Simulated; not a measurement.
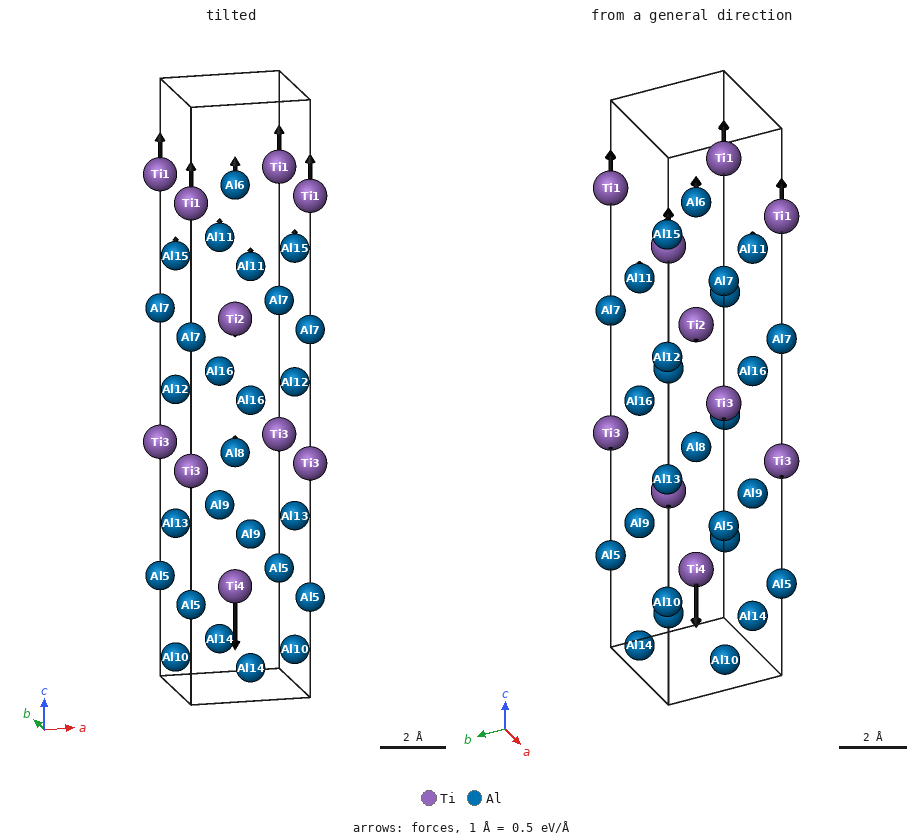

View slightly off an axis and from a general direction, drawn as a spheres-only model. The frame is the simulation cell; atoms at its boundary are shown with their periodic copies. The arrows are the computed forces on the atoms.

System: TiAl$_{3}$. Results below were computed with an electronic-structure code, DFT PBEsol, scalar-relativistic, plane waves, PAW; the settings were an energy cutoff of 420 eV, a 12×12×3 grid in reciprocal space, Gaussian smearing of 0.15 eV, no spin polarisation.

Could this be the end point of a relaxation?

No. The atoms still feel forces of up to about 0.78 eV/Å, far above a usual threshold of 0.01 to 0.03 eV/Å.

Which atom has the biggest force on it?

Ti4, about 0.78 eV/Å.

It derives from a structure listed in the Materials Project. The crystal was then opened or pressed together across a cut. It went into a calculation with the program.

Run time: the PBEsol single point behind this (16 atoms in its input) took 17 s of wall time on 2 threads of AMD EPYC 9R45 (Zen 5), with a peak memory of 1 GiB. The host was shared, so the time is rough. The program was a development build.
